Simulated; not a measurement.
A series of calculations on InP and related structures

### Relaxation

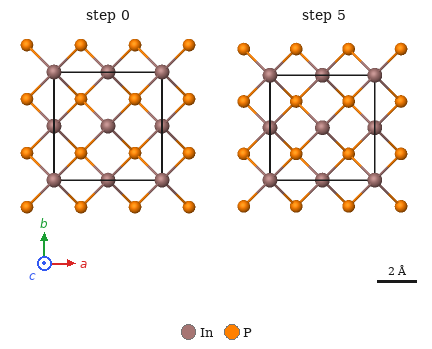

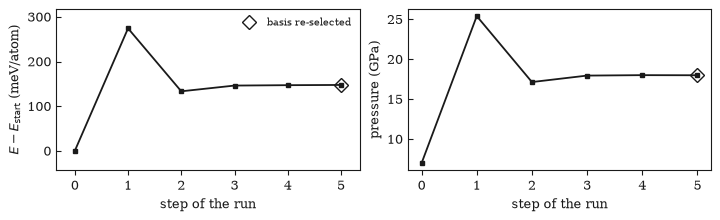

First and last geometry of a relaxation of crystalline InP (set up in F-43m), with the history of the run. The picture is a ball-and-stick view of the conventional cell (4 times the calculation's cell), seen along the c axis. Lengths and directions refer to the drawn axes.

Case: relaxed at 18 GPa.

Theory: DFT LDA, scalar-relativistic, plane waves, PAW.

The input:
```yaml
crystal:
  lattice:
    - [0.0, 2.835525009, 2.835525009]
    - [2.835525009, 0.0, 2.835525009]
    - [2.835525009, 2.835525009, 0.0]
  atoms:
    - { symbol: In, position: [0.0, 0.0, 0.0] }
    - { symbol: P, position: [0.75, 0.75, 0.75] }
basis:
  ecutwfc: 420
kpoints:
  mp_grid: { grid: [10, 10, 10] }
hamiltonian:
  xc: lda
scf:
  occupations: { method: fixed }
output:
  forces: true
  stress: true
  eigenvalues: true
relax:
  adjacent_minimum: "off"
  f_tol: 0.001
  max_steps: 60
  cell: { stress_tol: 0.02, p_target: 18.0 }
```

Run as
```bash
dft run input.yaml --threads 1 --pin off --max-ram 3072MiB --backend cpu --events-out ev --progress --plain --runs-dir out
```

**Did the run converge, and what did it change?**

It converged. No atom moves by more than 0.005 Å relative to the cell. The volume changes by −8.6 %, with a = b = c 5.671 → 5.504 Å (−2.9 %). Near-neighbour distances that change, for instance: In1–P2 2.456 → 2.383 Å. The space group stays F-43m (No. 216). After 4 accepted moves (5 points after the start) the energy has risen by 148 meV per atom. With the target pressure of 18 GPa, the enthalpy E + pV changes by −72.4 meV per atom. All forces vanish by symmetry, so only the cell relaxes. The pressure goes from 6.98 to 17.99 GPa. The SCF was repeated once at an unchanged geometry on a basis and grid sized afresh for the cell, which shifted the energy by 0.5 meV per atom at most. The run took 16 s on 1 thread of Intel(R) Xeon(R) Platinum 8488C (Sapphire Rapids) (shared host), peak memory 0.4 GiB.

### Relaxation

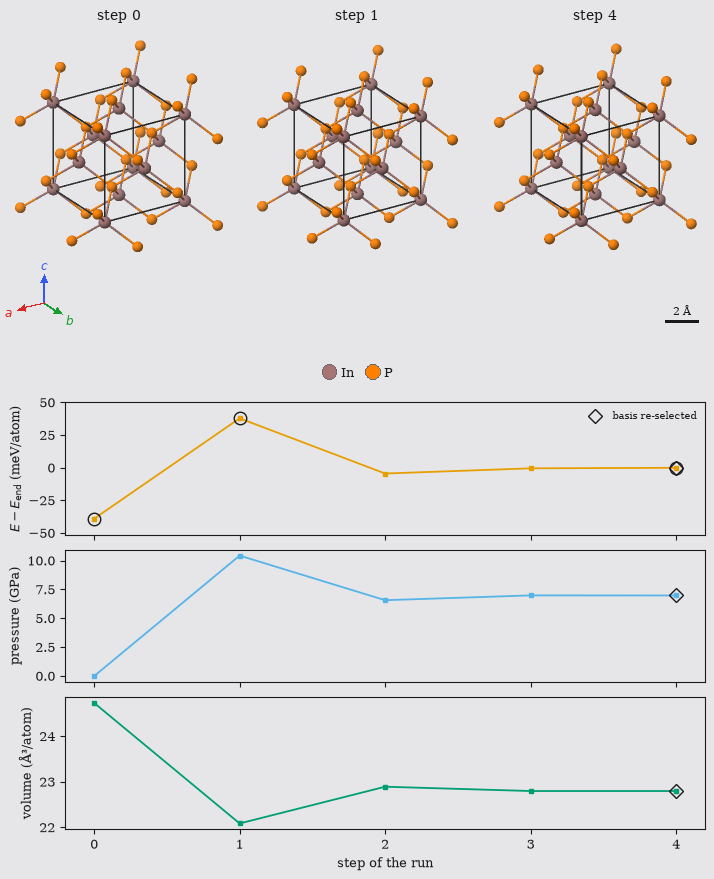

Frames of a relaxation of crystalline InP (set up in F-43m), marked on the history of the run. A ball-and-stick model of the conventional cell (4 times the calculation's cell), seen from a free direction. Lengths and directions refer to the drawn axes.

Case: relaxed at 7 GPa.

Level of theory: DFT LDA, scalar-relativistic, plane waves, PAW.

The input:
```yaml
crystal:
  lattice:
    - [0.0, 2.9135471651, 2.9135471651]
    - [2.9135471651, 0.0, 2.9135471651]
    - [2.9135471651, 2.9135471651, 0.0]
  atoms:
    - { symbol: In, position: [0.0, 0.0, 0.0] }
    - { symbol: P, position: [0.75, 0.75, 0.75] }
basis:
  ecutwfc: 420
kpoints:
  mp_grid: { grid: [10, 10, 10] }
hamiltonian:
  xc: lda
scf:
  occupations: { method: fixed }
output:
  forces: true
  stress: true
  eigenvalues: true
relax:
  adjacent_minimum: "off"
  f_tol: 0.001
  max_steps: 60
  cell: { stress_tol: 0.02, p_target: 7.0 }
```

Launched with:
```bash
dft run input.yaml --threads 1 --pin off --max-ram 3072MiB --backend cpu --events-out ev --progress --plain --runs-dir out
```

### Describe the path.

The atoms keep their places relative to the cell (all moves are under 0.005 Å). Cell: a = b = c 5.827 → 5.671 Å (−2.7 %). Volume −7.8 %. Near-neighbour distances that change, for instance: In1–P2 2.523 → 2.456 Å. The space group stays F-43m (No. 216). The energy rises by 39.0 meV per atom in 3 accepted moves (4 points after the start). With the target pressure of 7 GPa, the enthalpy E + pV changes by −45.5 meV per atom. All forces vanish by symmetry, so only the cell relaxes. The pressure goes from −0.01 to 6.98 GPa. The SCF was repeated once at an unchanged geometry on a basis and grid sized afresh for the cell, which shifted the energy by 0.4 meV per atom at most. From step 0 to 1: volume −10.7 %, energy +76.9 meV per atom. From step 1 to 4: volume +3.2 %, energy −37.9 meV per atom.

```
step  E − E(0), meV/atom  pressure, GPa  volume, Å³/atom                      note
   0                0.00          -0.01           24.732                          
   1               76.91          10.44           22.087                          
   2               34.62           6.57           22.893                          
   3               38.59           6.99           22.798                          
   4               39.01           6.98           22.798  same geometry, new basis
```

### A change

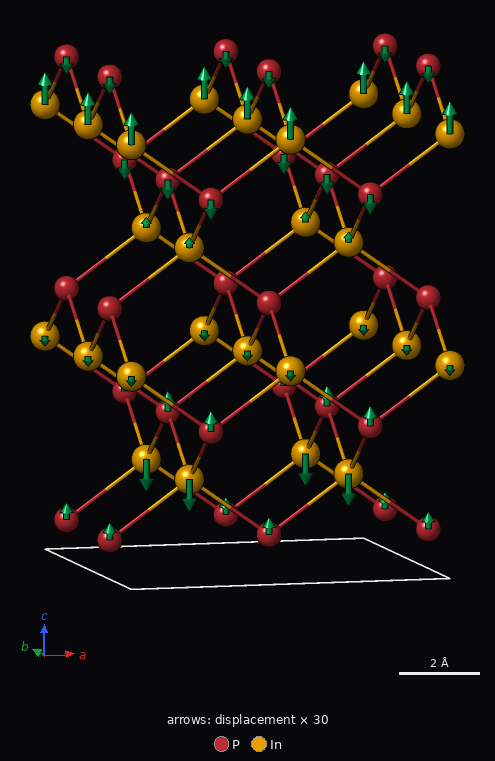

A (1 0 0) slab of InP as cut from the relaxed bulk. The green arrows show how the atoms are displaced, magnified 30 times. Style: ball-and-stick. Shown: the 2 × 2 repeat of the cell, outlined in the plane, without the vacuum, slightly off an axis.

These are results of DFT PBEsol, scalar-relativistic, plane waves, PAW, not measurements. (plane-wave cutoff 420 eV; occupations gaussian; no spin polarisation) The k-mesh is chosen for each cell (10×10×10, 8×8×1). Smearing widths differ between the runs.

Describe the change and its computed effect.

The atoms of the slab are relaxed at the bulk's in-plane cell. The slab isn't stoichiometric; relaxing it gains 0.008 J/m². The top spacing, between the P and In planes, goes from 1.47 to 1.43 Å (−3.0 %), the bottom one (P to In) from 1.47 to 1.43 Å (−3.0 %). The lattice vectors keep their values. The largest moves relative to the layer's centre, 0.029 Å, are those of In atoms. By element the largest moves are In 0.029 Å, P 0.018 Å. Near-neighbour distances before and after: In–P 2.545 → 2.520 to 2.573 Å.
